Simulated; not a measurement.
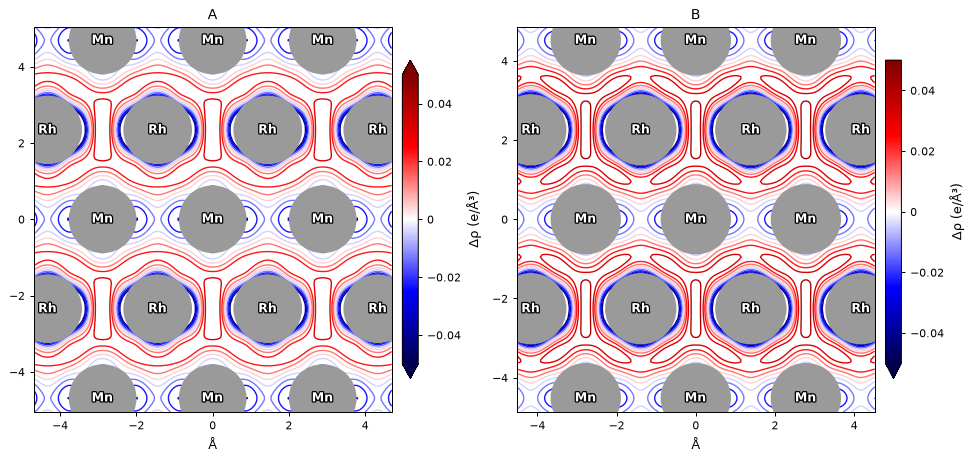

MnRh: deformation density on the (101) plane of the conventional cell at two volumes, with the same fractional coordinates and one colour scale. Grey discs cover the cores.

Space group P4/mmm; spin-polarised.

Theory: DFT PBE, scalar-relativistic, plane waves, PAW.

How do the two volumes compare, and how does the bonding charge respond?

Answer. A is the larger cell: A has 112 % of the volume of B.
From B to A, Mn–Rh goes from 2.65 to 2.75 Å, and Δρ at its midpoint from +0.04 to +0.03 e/Å³.
From B to A, Rh–Rh goes from 2.78 to 2.89 Å, and Δρ at its midpoint from +0.044 to +0.039 e/Å³.
The pressure is 0 GPa in B and −13 GPa in A.
The rearranged charge is 0.19 e an atom in B and 0.18 e in A.
The net moment is 3.38 μB a cell in B and 3.84 μB in A.

Run times: 8 s (base cell) and 8.5 s (scaled cell), on 2 threads of Intel(R) Xeon(R) 6975P-C (Granite Rapids), on a shared host.
